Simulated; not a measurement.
The structure in question:

```cif
data_structure
_symmetry_space_group_name_H-M 'P 1'
_symmetry_Int_Tables_number 1
_cell_length_a 3.2184
_cell_length_b 3.2184
_cell_length_c 5.2432
_cell_angle_alpha 90.000
_cell_angle_beta 90.000
_cell_angle_gamma 120.000
_cell_volume 47.03
loop_
_atom_site_label
_atom_site_type_symbol
_atom_site_fract_x
_atom_site_fract_y
_atom_site_fract_z
_atom_site_occupancy
Ga1 Ga 0.66667 0.33333 0.99913 1
Ga2 Ga 0.33333 0.66667 0.49913 1
N1 N 0.66667 0.33333 0.37587 1
N2 N 0.33333 0.66667 0.87587 1
```

Work out the structure from the coordinates.

Answer. The solid is GaN. Its lattice is primitive hexagonal, its space group P6_3mc (No. 186). Prototype: wurtzite. With Z = 2, the cell contains 2 Ga, 2 N. Each Ga atom is coordinated by four N in a tetrahedral arrangement at 1.97 to 1.98 Å. About every N there are four Ga in a tetrahedral arrangement at 1.97 to 1.98 Å. The bonds build a three-dimensional framework.

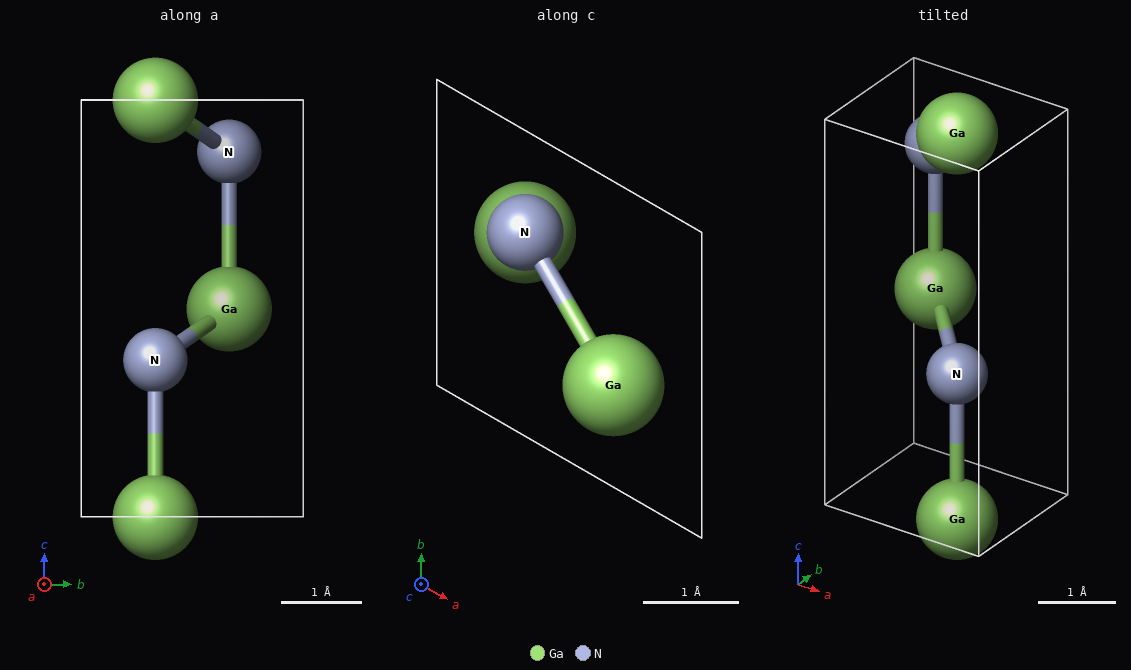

Drawn in the ball-and-stick manner and seen along the a axis, along the c axis and slightly off an axis. The outline marks the conventional unit cell.

Starting structure: a structure listed in the Materials Project. Earlier steps of the study, as a rule a relaxation of our own, may have changed the cell and positions, so they can lie some per cent off the listed ones. It was the input of a calculation with the program.

A run of the PBE single point behind this (48 atoms in its input) took 2.2 s (wall time) on 4 threads of Intel Xeon Platinum 8488C (Sapphire Rapids), with a peak memory of 0.82 GiB. Command: `dft run input.yaml --threads 4 --pin off --max-ram 10240MiB --backend cpu --events-out ev --progress --plain --runs-dir out`. The host was shared with other jobs. The program was a development build.
